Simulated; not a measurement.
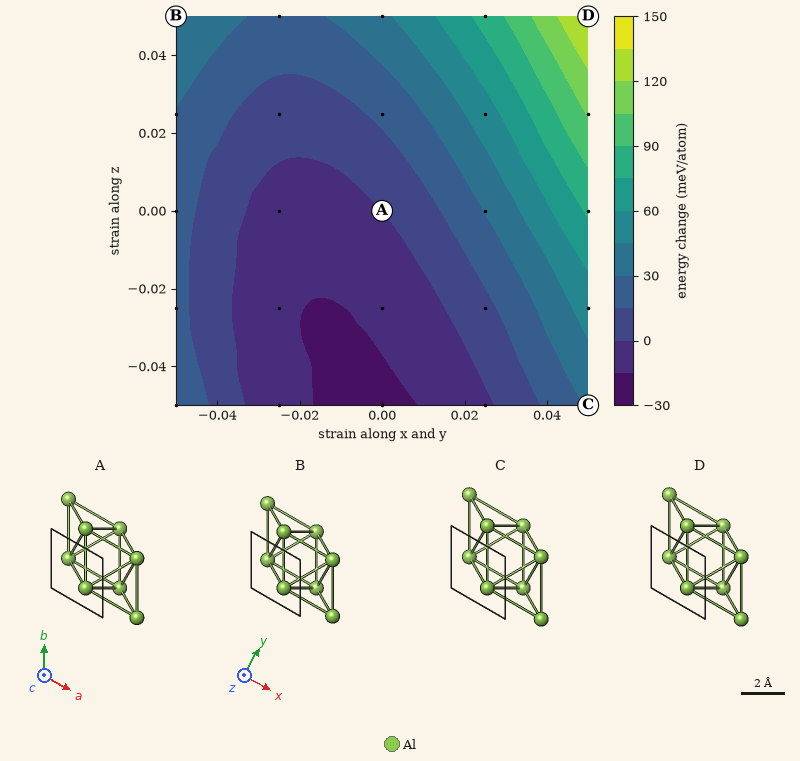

Energy scan for solid Al (P6_3/mmc), in which the cell is strained equally along x and y and separately along z, with the atoms kept at their fractional coordinates. x, y and z are the Cartesian axes of the input. The map is interpolated between the computed points (dots). The lettered frames are marked on it. The picture is a ball-and-stick view of the cell of the calculation, repeated 2 × 2 × 1 with one cell outlined, seen along the c axis.

These are results of DFT PBEsol+D3(BJ), scalar-relativistic, plane waves, PAW, not measurements. Set-up: plane-wave cutoff 420 eV; k-point mesh 18 × 18 × 10; occupations gaussian; smearing width 0.15 eV; no spin polarisation. Energies (free energies at the smearing named) are counted from the cell as listed in its source, which wasn't relaxed.

**Describe the energy landscape.**

In pairs of (strain along x and y; strain along z): the lowest computed point lies at (0.000, −0.050) (−17.5 meV/atom), the highest at (0.050, 0.050) (137.4 meV/atom). It lies on the edge of the grid, so the true minimum may be outside the range scanned. The pressure runs from −11.2 GPa at (0.050, 0.050) to 10.2 GPa at (−0.050, −0.050). The frames lie at A (0.000, 0.000): 0.0 meV/atom, B (−0.050, 0.050): 43.6 meV/atom, C (0.050, −0.050): 31.4 meV/atom, D (0.050, 0.050): 137.4 meV/atom.

The computed points:

Rows: strain along x and y; columns: strain along z; values in meV/atom.

|  | −0.050 | −0.025 | 0.000 | 0.025 | 0.050 |
| --- | --- | --- | --- | --- | --- |
| −0.050 | 28.2 | 19.1 | 20.4 | 29.0 | 43.6 |
| −0.025 | −10.0 | −12.5 | −6.2 | 7.7 | 26.8 |
| 0.000 | −17.5 | −11.9 | 0.0 | 18.2 | 42.0 |
| 0.025 | −2.7 | 11.3 | 30.4 | 53.3 | 80.6 |
| 0.050 | 31.4 | 51.1 | 77.0 | 106.1 | 137.4 |

Timing: 25 of the runs behind this (PBEsol+D3(BJ) single point; inputs of 2 atoms) took 2.6 to 5.2 s of wall time each (median 3.3 s), on one thread of Arm Neoverse V2 or Intel Xeon Platinum 8375C (Ice Lake). Launch command: `dft run input.yaml --threads 1 --pin off --max-ram 2560MiB --backend cpu --events-out ev --progress --plain --runs-dir out`. The hosts were shared, and the program was a development build.
